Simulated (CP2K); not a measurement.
**PbI₂: single-point calculation**

The run: single-point calculation of PbI₂ (P-3m1, 3 atoms in the cell). Method and program: with the settings of its input (CP2K 2026.2).

The structure derives from an entry of the Crystallography Open Database. The run did not end well. The geometry comes from this level: r2scan-rvv10.

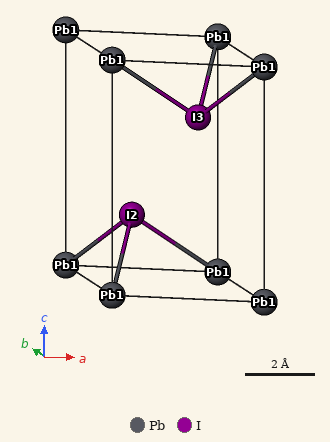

*The input geometry (ball-and-stick view of the cell of the calculation, seen slightly off an axis; atoms are numbered from 1 in the order of the input). An atom can appear more than once, as a periodic image.*

Near neighbours in the periodic cell (some may lie outside the picture): Pb has 6 I at 3.24 Å; I has 3 Pb at 3.24 Å.

## Outcome

```json
{"quantity": "outcome", "value": "not converged"}
{"quantity": "space group (tolerance 0.01 Å)", "value": "P-3m1 (164)"}
{"quantity": "hardware", "value": "2 threads of Arm Neoverse V1, 112 GiB of memory available, shared host"}
{"quantity": "wall time", "value": "1.4 s (CPU time 2.3 s)"}
{"quantity": "peak memory", "value": "0.26 GiB"}
```

## What went wrong

Some settings of this run were drawn to be unusual or wrong. The run did not converge. Its last values aren't those of a finished run.

## Input file
```
&GLOBAL
 PROJECT run
 RUN_TYPE ENERGY_FORCE
 PRINT_LEVEL LOW
&END GLOBAL
&FORCE_EVAL
 METHOD QS
 STRESS_TENSOR ANALYTICAL
 &DFT
  BASIS_SET_FILE_NAME BASIS_MOLOPT
  POTENTIAL_FILE_NAME GTH_POTENTIALS
  &QS
   EXTRAPOLATION USE_GUESS
  &END QS
  &MGRID
   CUTOFF 350
   REL_CUTOFF 50
  &END MGRID
  &XC
   &XC_FUNCTIONAL PBE
   &END XC_FUNCTIONAL
  &END XC
  &KPOINTS
   SCHEME MONKHORST-PACK 5 5 3
   SYMMETRY F
   FULL_GRID F
  &END KPOINTS
  &SCF
   ADDED_MOS 9
   EPS_SCF 1e-6
   MAX_SCF 4
   &DIAGONALIZATION
   &END DIAGONALIZATION
   &MIXING
    METHOD BROYDEN_MIXING
    ALPHA 0.3
   &END MIXING
   &SMEAR
    METHOD FERMI_DIRAC
    ELECTRONIC_TEMPERATURE [K] 232
   &END SMEAR
   &PRINT
    &ITERATION_INFO
    &END ITERATION_INFO
   &END PRINT
  &END SCF
  &PRINT
   &BAND_STRUCTURE
    FILE_NAME bands.bs
    ADDED_MOS 6
    &KPOINT_SET
     UNITS B_VECTOR
     SPECIAL_POINT 0.00000000 0.00000000 0.00000000
     NPOINTS 0
    &END KPOINT_SET
    &KPOINT_SET
     UNITS B_VECTOR
     SPECIAL_POINT 0.50000000 0.00000000 0.00000000
     NPOINTS 0
    &END KPOINT_SET
    &KPOINT_SET
     UNITS B_VECTOR
     SPECIAL_POINT 0.33333333 0.33333333 0.00000000
     NPOINTS 0
    &END KPOINT_SET
    &KPOINT_SET
     UNITS B_VECTOR
     SPECIAL_POINT 0.00000000 0.00000000 0.50000000
     NPOINTS 0
    &END KPOINT_SET
    &KPOINT_SET
     UNITS B_VECTOR
     SPECIAL_POINT 0.50000000 0.00000000 0.50000000
     NPOINTS 0
    &END KPOINT_SET
    &KPOINT_SET
     UNITS B_VECTOR
     SPECIAL_POINT 0.33333333 0.33333333 0.50000000
     NPOINTS 0
    &END KPOINT_SET
   &END BAND_STRUCTURE
  &END PRINT
 &END DFT
 &SUBSYS
  &CELL
   A 4.56572606 0.00000000 0.00000000
   B -2.28286303 3.95403476 0.00000000
   C 0.00000000 -0.00000000 7.04108210
  &END CELL
  &COORD
   SCALED
   Pb 0.00000000 0.00000000 0.00000000
   I 0.33333333 0.66666667 0.26677941
   I 0.66666667 0.33333333 0.73322059
  &END COORD
  &KIND Pb
   BASIS_SET SZV-MOLOPT-SR-GTH
   POTENTIAL GTH-PBE
  &END KIND
  &KIND I
   BASIS_SET SZV-MOLOPT-SR-GTH
   POTENTIAL GTH-PBE
  &END KIND
 &END SUBSYS
 &PRINT
  &STRESS_TENSOR
  &END STRESS_TENSOR
  &FORCES
  &END FORCES
 &END PRINT
&END FORCE_EVAL
```

Command:
```bash
cp2k.psmp -i run.inp
```

## The program's output
```
CP2K| version string:                                       CP2K version 2026.2
 CP2K|            -lib tblite libvori libbqb
 CP2K| Input file name                                                   run.inp

 GLOBAL| Force Environment number                                              1
 GLOBAL| Cholesky decomposition library                                ScaLAPACK
 GLOBAL| Direct generalized diagonalization requested                          F
 GLOBAL| Matrix multiplication library                                 ScaLAPACK

 GENERATE|  Preliminary Number of Bonds generated:                             0
 GENERATE|  Achieved consistency in connectivity generation.

 *******************************************************************************
 *******************************************************************************
 **                                                                           **
 **     #####                         ##              ##                      **
 **    ##   ##            ##          ##              ##                      **
 **   ##     ##                       ##            ######                    **
 **   ##     ##  ##   ##  ##   #####  ##  ##   ####   ##    #####    #####    **
 **   ##     ##  ##   ##  ##  ##      ## ##   ##      ##   ##   ##  ##   ##   **
 **   ##  ## ##  ##   ##  ##  ##      ####     ###    ##   ######   ######    **
 **    ##  ###   ##   ##  ##  ##      ## ##      ##   ##   ##       ##        **
 **     #######   #####   ##   #####  ##  ##  ####    ##    #####   ##        **
 **           ##                                                    ##        **
 **                                                                           **
 **                                                ... make the atoms dance   **
 **                                                                           **
 **                      J. Chem. Phys. 152, 194103 (2020)                    **
 **                                                                           **
 *******************************************************************************

 *** available. The full set of unoccupied MOs will be used. Use           ***
 *** 'ADDED_MOS -1' to always use all available MOs and to get rid of this ***
 *** warning.                                                              ***

 TOTAL NUMBERS AND MAXIMUM NUMBERS

  Total number of            - Atomic kinds:                                   2
                             - Atoms:                                          3
                             - Shell sets:                                     3
                             - Shells:                                         6
                             - Primitive Cartesian functions:                 15
                             - Cartesian basis functions:                     12
                             - Spherical basis functions:                     12

  Maximum angular momentum of- Orbital basis functions:                        1
                             - Local part of the GTH pseudopotential:          0
                             - Non-local part of the GTH pseudopotential:      4

 SCF PARAMETERS         Density guess:                                    ATOMIC
                        --------------------------------------------------------
                        max_scf:                                               4
                        max_scf_history:                                       0
                        max_diis:                                              4
                        --------------------------------------------------------
                        eps_scf:                                        1.00E-06
                        eps_scf_history:                                0.00E+00
                        eps_diis:                                       1.00E-01
                        eps_eigval:                                     1.00E-05
                        --------------------------------------------------------
                        level_shift [a.u.]:                             0.000000
                        added MOs                                         3    0
                        --------------------------------------------------------
                        Mixing method:                            BROYDEN_MIXING
                                                charge density mixing in g-space
                        --------------------------------------------------------
                        Smear method:                                FERMI_DIRAC
                        Electronic temperature [K]:                        232.0
                        Electronic temperature [a.u.]:                  7.35E-04
                        Accuracy threshold:                             1.00E-10
                        --------------------------------------------------------
                        No outer SCF

 Extrapolation method: initial_guess

 Number of electrons:                                                         18
 Number of occupied orbitals:                                                  9
 Number of molecular orbitals:                                                12

 Number of orbital functions:                                                 12
 Number of independent orbital functions:                                     12

 SCF WAVEFUNCTION OPTIMIZATION

  ------------------------------------------------------------------------------
     1 NoMix/Diag. 0.30E+00    0.2     0.52730476       -26.4415525977 -2.64E+01
     2 Broy./Diag. 0.30E+00    0.2     0.05883009       -26.2492286492  1.92E-01
     3 Broy./Diag. 0.30E+00    0.2     0.12871490       -26.4762596646 -2.27E-01
     4 Broy./Diag. 0.30E+00    0.2     0.04235507       -26.5679826978 -9.17E-02

  Leaving inner SCF loop after reaching     4 steps.

  Electronic density on regular grids:        -17.9999999975        0.0000000025
  Core density on regular grids:               17.9999999949       -0.0000000051
  Total charge density on r-space grids:       -0.0000000027
  Total charge density g-space grids:          -0.0000000027

  Overlap energy of the core charge distribution:               0.00000000000597
  Self energy of the core charge distribution:                -56.67592729465062
  Core Hamiltonian energy:                                     11.86749663310445
  Hartree energy:                                              23.85911144985880
  Exchange-correlation energy:                                 -5.61866348612998
  Electronic entropic energy:                                  -0.00000000000000
  Fermi energy:                                                 0.13212844096830

  Total energy:                                               -26.56798269781138
  Total energy (extrapolated to T->0):                        -26.56798269781138

 *******************************************************************************
 *   ___                                                                       *
 *  /   \                                                                      *
 * [ABORT]                                                                     *
 *  \___/     SCF run NOT converged. To continue the calculation regardless,   *
 *    |             please set the keyword IGNORE_CONVERGENCE_FAILURE.         *
 *  O/|                                                                        *
 * /| |                                                                        *
 *******************************************************************************

 ===== Routine Calling Stack =====

            4 scf_env_do_scf
            3 qs_energies
            2 qs_forces
            1 CP2K

Program received signal SIGABRT: Process abort signal.

Backtrace for this error:
#0  0x5a5338b2f957 in ???
#1  0x5a53593e4cac in __pthread_kill_implementation
#2  0x5a535938bfb7 in raise
#3  0x5a5359375d37 in abort
#4  0x5a5339202d83 in ???
#5  0x5a5339204297 in ???
#6  0x5a533a0d99ab in ???
#7  0x5a533a0e3c7b in ???
#8  0x5a5339f5555b in ???
#9  0x5a5338de4d13 in ???
#10  0x5a5338bda0cf in ???
#11  0x5a53394b745f in ???
#12  0x5a53394b9d0b in ???
#13  0x5a5338bd0db3 in ???
#14  0x5a5338bcef13 in ???
#15  0x5a5359376573 in __libc_start_call_main
#16  0x5a5359376657 in __libc_start_main_impl
#17  0x5a5338bcf06f in ???
#18  0xffffffffffffffff in ???
```
